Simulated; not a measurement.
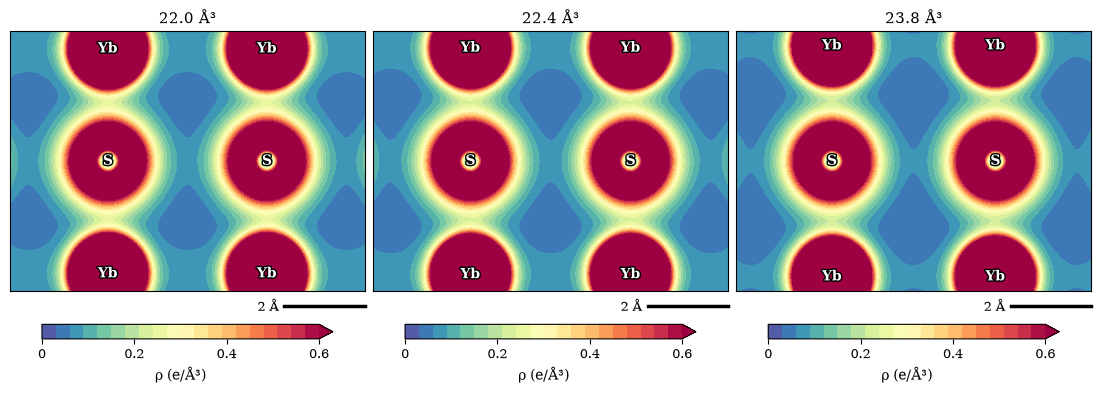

YbS. The valence charge density (pseudo) of cells scaled evenly to different volumes (given per atom above each panel), on the (11̄0) plane of each (indices in the axes of the cell below), at one length scale and on one colour scale.

No Hubbard U on the f states and no spin–orbit coupling; the program warned that a starting moment wasn't kept; spin-polarised, but the moments vanished.

Level of theory: Kohn-Sham DFT of a periodic cell, LDA, built-in PAW.

The largest cell:

```xyz
2
Lattice="0.0000 2.8759 2.8759 2.8759 0.0000 2.8759 2.8759 2.8759 0.0000" Properties=species:S:1:pos:R:3 pbc="T T T"
Yb    2.8759    2.8759    2.8759
S     0.0000    0.0000    0.0000
```

| volume (Å³/atom) | Yb–S contact in the plane (Å) | ρ at its midpoint (e/Å³) | pressure (GPa) | 
| --- | --- | --- | --- |
| 21.96 | 2.800 | 0.247 | −6.9 | 
| 22.41 | 2.819 | 0.239 | −7.9 | 
| 22.87 | 2.838 | ? | ? | 
| 23.78 | 2.876 | 0.217 | −10.0 | 

What values belong in the row with question marks?

Answer. Over the known rows ln ρ falls by 1.70 per Å of Yb–S distance (a least-squares line), which gives 0.231 e/Å³ at 2.838 Å; the calculation gives 0.231 e/Å³. For the pressure, a straight line in volume between the neighbouring rows gives −8.6 GPa; the calculation gives −8.7.

Wall-clock times with 2 atoms in the input: LDA single point (3 runs), 1.7 to 1.8 s each; LDA band structure, 3.5 s. They ran on 2 threads of Intel Xeon 6975P-C (Granite Rapids). Launch command: `dft run input.yaml --threads 2 --pin off --max-ram 5632MiB --backend cpu --events-out ev --progress --plain --runs-dir out`. Each time covers all that its run computed. The hosts were shared with other jobs. The program was a development build.
